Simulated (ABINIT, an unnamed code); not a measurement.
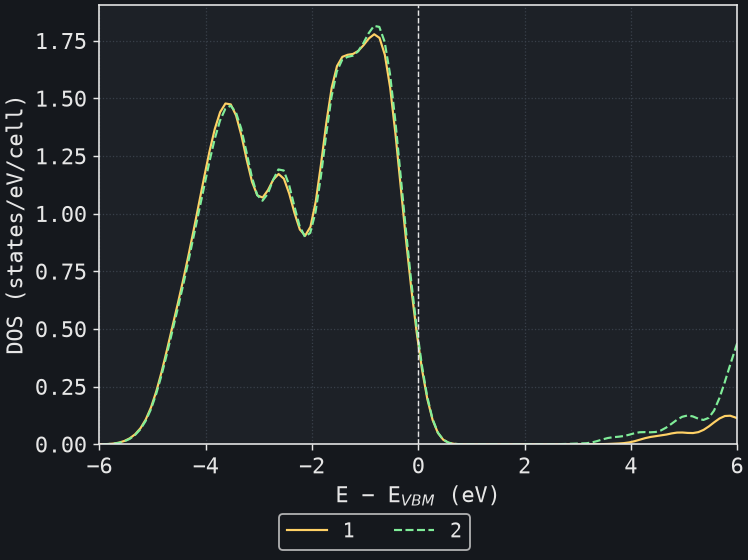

Total densities of states of MgO, space group P-6m2 (No. 187), 2 atoms in the cell (a = 2.938 Å, c = 2.680 Å (hexagonal axes)), by two methods on the same cell. The DOS curves are built from the levels of the k mesh with Gaussians 0.55 eV wide, which also blur the band edges; ripples of that width can come from the mesh. Each is counted from its own valence-band top.

Q: Which curve is which? The methods: PBE (ABINIT), r2SCAN (unnamed-code LAPW).

A: 1 is r2SCAN (unnamed-code LAPW); 2 is PBE (ABINIT). r2SCAN (unnamed-code LAPW) gives a gap of 3.78 eV and PBE (ABINIT) gives a gap of 3.00 eV.

Settings. r2SCAN (unnamed-code LAPW): all-electron LAPW, no spin polarisation, no spin-orbit coupling, 10×10×10 k mesh, Fermi-Dirac smearing of 0.05 eV (unnamed code). PBE (ABINIT): JTH PAW PBE v2.0, no spin polarisation, no spin-orbit coupling, 10×10×10 k mesh, 626 eV cutoff, Fermi-Dirac smearing of 0.05 eV (ABINIT 10.8.3 (patched build)).

Gaps are the smallest over all k points computed. The two runs differ in program as well. The cell is at −5 GPa in r2SCAN (unnamed-code LAPW) and 0 GPa in PBE (ABINIT). LDA, GGA and most meta-GGA functionals understate gaps. The usual form of MgO is rocksalt.

Wall-clock times with 2 atoms in the input: r2SCAN band structure in the unnamed code, 8.8 s on one thread of Intel Xeon 6975P-C (Granite Rapids). The hosts were shared with other jobs. The unnamed code was a development build.
